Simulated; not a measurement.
Zr15TaO32 (charge +1): single-point calculation (part 3 of 3)

The same run, continued: Zr15TaO32 (defect cell, 48 atoms in the cell, total charge +1); DFT PBE, scalar-relativistic, plane waves, PAW, spin-polarised; cutoff 420 eV, 2×2×2 k-mesh, Gaussian smearing of 0.05 eV, collinear spins. The structure derives from an entry of the Crystallography Open Database.

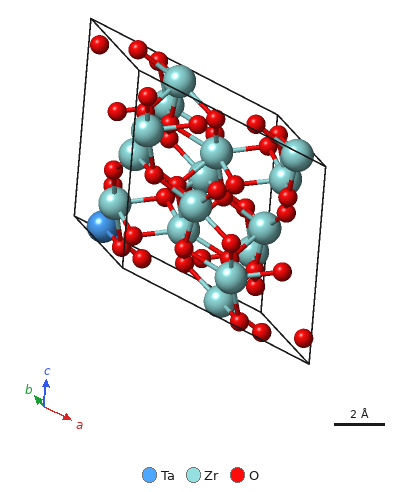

Fig. 1: The structure as given in the input (ball-and-stick view of the cell of the calculation, seen slightly off an axis).

**What the program printed, continued**
```
--- Löwdin populations: 48 sites ---
  site symbol       q [e]    m [muB]
     0     Ta     11.2335     0.0000
     1     Zr     10.5381     0.0000
     2     Zr     10.5398     0.0000
     3     Zr     10.5409     0.0000
     4     Zr     10.5333     0.0000
     5     Zr     10.5464     0.0000
     6     Zr     10.5330     0.0000
     7     Zr     10.5440     0.0000
     8     Zr     10.5369     0.0000
     9     Zr     10.5423     0.0000
    10     Zr     10.5413     0.0000
    11     Zr     10.5331     0.0000
    12     Zr     10.5372     0.0000
    13     Zr     10.5254     0.0000
    14     Zr     10.5430     0.0000
    15     Zr     10.5400     0.0000
    16      O      6.6867    -0.0000
    17      O      6.6839    -0.0000
    18      O      6.6854    -0.0000
    19      O      6.6847    -0.0000
    20      O      6.6841    -0.0000
    21      O      6.6859    -0.0000
    22      O      6.6839    -0.0000
    23      O      6.6862    -0.0000
    24      O      6.6831    -0.0000
    25      O      6.6872     0.0000
    26      O      6.6865    -0.0000
    27      O      6.6849    -0.0000
    28      O      6.6905    -0.0000
    29      O      6.6839    -0.0000
    30      O      6.6864    -0.0000
    31      O      6.6797    -0.0000
    32      O      6.6348    -0.0000
    33      O      6.6337    -0.0000
    34      O      6.6305    -0.0000
    35      O      6.6337    -0.0000
    36      O      6.6327    -0.0000
    37      O      6.6328    -0.0000
    38      O      6.6367    -0.0000
    39      O      6.6311    -0.0000
    40      O      6.6332    -0.0000
    41      O      6.6329    -0.0000
    42      O      6.6316    -0.0000
    43      O      6.6342    -0.0000
    44      O      6.6326     0.0000
    45      O      6.6403    -0.0000
    46      O      6.6306    -0.0000
    47      O      6.6347    -0.0000
  spilling = 0.004147 (of n_electrons = 384.000000)
--- Bader charges: 48 sites ---
  site symbol  charge [e]  shift [e]    m [muB]
     0     Ta      2.9110     0.0027     0.0000
     1     Zr      2.6068     0.0002     0.0000
     2     Zr      2.6083     0.0002     0.0000
     3     Zr      2.6065     0.0002     0.0000
     4     Zr      2.6115     0.0001     0.0000
     5     Zr      2.6006     0.0001     0.0000
     6     Zr      2.6097     0.0001     0.0000
     7     Zr      2.6054     0.0002     0.0000
     8     Zr      2.6065     0.0001     0.0000
     9     Zr      2.6049     0.0002     0.0000
    10     Zr      2.6058     0.0002     0.0000
    11     Zr      2.6105     0.0001     0.0000
    12     Zr      2.6077     0.0002     0.0000
    13     Zr      2.6141     0.0001     0.0000
    14     Zr      2.6052     0.0002     0.0000
    15     Zr      2.6075     0.0001     0.0000
    16      O     -1.2928     0.0000     0.0000
    17      O     -1.3134     0.0003     0.0000
    18      O     -1.3137     0.0003     0.0000
    19      O     -1.3148     0.0003     0.0000
    20      O     -1.2903     0.0000     0.0000
    21      O     -1.3151     0.0003     0.0000
    22      O     -1.3143     0.0003     0.0000
    23      O     -1.3155     0.0003     0.0000
    24      O     -1.3124     0.0003     0.0000
    25      O     -1.2988     0.0004     0.0000
    26      O     -1.3158     0.0003     0.0000
    27      O     -1.3140     0.0003     0.0000
    28      O     -1.3056     0.0003     0.0000
    29      O     -1.3128     0.0003     0.0000
    30      O     -1.3158     0.0003     0.0000
    31      O     -1.3134     0.0003     0.0000
    32      O     -1.2257     0.0011     0.0000
    33      O     -1.2576     0.0004     0.0000
    34      O     -1.2572     0.0005     0.0000
    35      O     -1.2601     0.0005     0.0000
    36      O     -1.2585     0.0005     0.0000
    37      O     -1.2609     0.0005     0.0000
    38      O     -1.2292     0.0010     0.0000
    39      O     -1.2576     0.0005     0.0000
    40      O     -1.2592     0.0004     0.0000
    41      O     -1.2620     0.0005     0.0000
    42      O     -1.2587     0.0005     0.0000
    43      O     -1.2591     0.0005     0.0000
    44      O     -1.2581     0.0005     0.0000
    45      O     -1.2416     0.0008     0.0000
    46      O     -1.2578     0.0005     0.0000
    47      O     -1.2599     0.0005     0.0000
  estimated error of the sums over rays = 4.5e-4 e
```

**Key numbers**

```csv
quantity,value
outcome,converged
electrons treated,384
free energy,−90943.7585 eV
Fermi energy,12.156 eV
gap on the k-point mesh,3.20 eV
net moment of the cell,0.00 μB
integrated absolute moment,0.00 μB
largest force (length of the vector),1.072 eV/Å
hardware,"4 threads of Arm Neoverse N1, 98 GiB of memory available, shared host"
wall time,5.5 min (CPU time 22 min)
peak memory,3.7 GiB
```

**Notes**

The program warns: starting moments were lost or changed. Spin–orbit coupling is left out, which matters for Ta.
